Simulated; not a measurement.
System: Rh, space group P6_3/mmc (No. 194).

Starting cell:
```cif
data_structure
_symmetry_space_group_name_H-M 'P 1'
_symmetry_Int_Tables_number 1
_cell_length_a 2.6888
_cell_length_b 2.6888
_cell_length_c 8.7774
_cell_angle_alpha 90.000
_cell_angle_beta 90.000
_cell_angle_gamma 120.000
_cell_volume 54.96
loop_
_atom_site_label
_atom_site_type_symbol
_atom_site_fract_x
_atom_site_fract_y
_atom_site_fract_z
_atom_site_occupancy
Rh1 Rh 0.00000 0.00000 0.00000 1
Rh2 Rh 0.33333 0.66667 0.25000 1
Rh3 Rh 0.00000 0.00000 0.50000 1
Rh4 Rh 0.66667 0.33333 0.75000 1
```

Calculation: elements put in turn on all sites of one element of the given relaxed cell, each crystal relaxed again keeping its symmetry; energy over elements is per atom, over the elements' standard states; plane waves with PAW datasets, Γ-centred k mesh; energies extrapolated to zero smearing. Level: r2SCAN.

- wave cutoff: 500 eV

Crystals with magnetic elements were run with spin.

Predict the formation energies of the crystals made by putting other elements on the sites of Rh. The cases: Ru; Co; Pd; Ir.

The lowest is Co, at −0.0139 eV/atom; the next, Pd, is 0.0417 eV/atom higher.

```tsv
element in place of Rh	formation energy (eV/atom)	volume per atom (Å³)
Ru	0.0881	13.54
Co	-0.0139	10.70
Pd	0.0278	14.95
Ir	0.0431	14.23
```

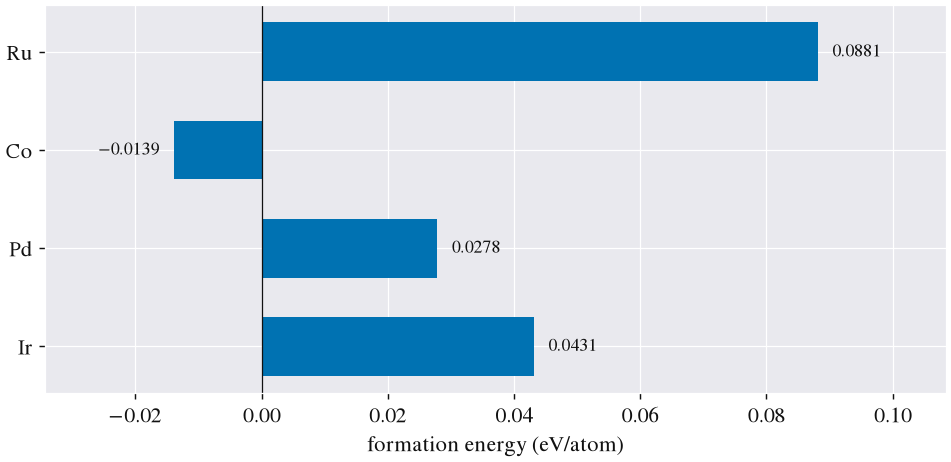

Caveats: lies under the reference phase in this functional; state may not be the lowest.

Time and hardware: 5 timed runs behind this (r2SCAN cell relaxation; inputs of 4 atoms) needed 73 s to 14 min of wall time each (median 4.7 min), on one thread of Intel Xeon 6975P-C (Granite Rapids) or Intel Xeon at 2.5 GHz (Skylake/Cascade Lake). Launch command: `dft run input.yaml --threads 1 --pin off --max-ram 2560MiB --backend cpu --events-out ev --progress --plain --runs-dir out`. The hosts were shared, so the times are rough. The program was a development build.
